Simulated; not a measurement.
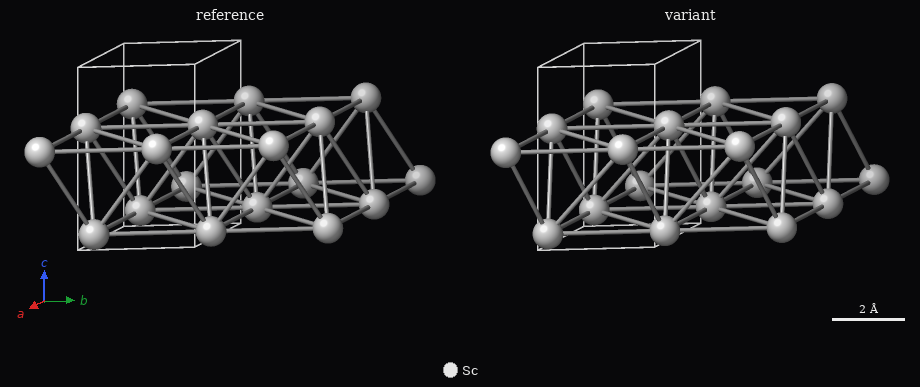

Left: a symmetric starting cell of Sc. Right: the same structure after one change, at the same scale. A ball-and-stick model of the cell of the calculation, repeated 3 × 3 × 1 with one cell outlined, seen slightly off an axis.

Method: DFT PBE, scalar-relativistic, plane waves, PAW. Settings: plane-wave cutoff 420 eV; k-point mesh 12 × 12 × 8; occupations gaussian; smearing width 0.1 eV; no spin polarisation.

Question: Which change leads from the left to the right?

Answer: Atoms are displaced by 0.19 Å. No relaxation follows. The starting cell wasn't computed here and needn't be at equilibrium, so the pressure needn't be due to the change alone.

Question: How do the computed properties respond?

Answer: The pressure is −0.6 GPa (not all of it need come from the change, since the unchanged cell can be under pressure at this level too). The principal stresses (compression positive) are 1.5 GPa along a, −0.7 GPa along c, −2.5 GPa along [1 2 0]. The largest forces, 0.4 eV/Å, act on 2 Sc atoms of the calculation's cell. The forces point straight back along the displacements (cosine −1.00). Near-neighbour distances before and after: Sc–Sc 3.254 → 3.164 to 3.487 Å. The space group (tolerance 0.01 Å) goes from P6_3/mmc (No. 194) to Cmcm (No. 63).

Time and hardware: the PBE single point behind this (2 atoms in its input) took 16 s (wall time) on one thread (processor not recorded). Command: `dft run input.yaml --threads 1 --pin off --max-ram 1331MiB --backend cpu --events-out ev --progress --plain --runs-dir out`. The program was a development build.
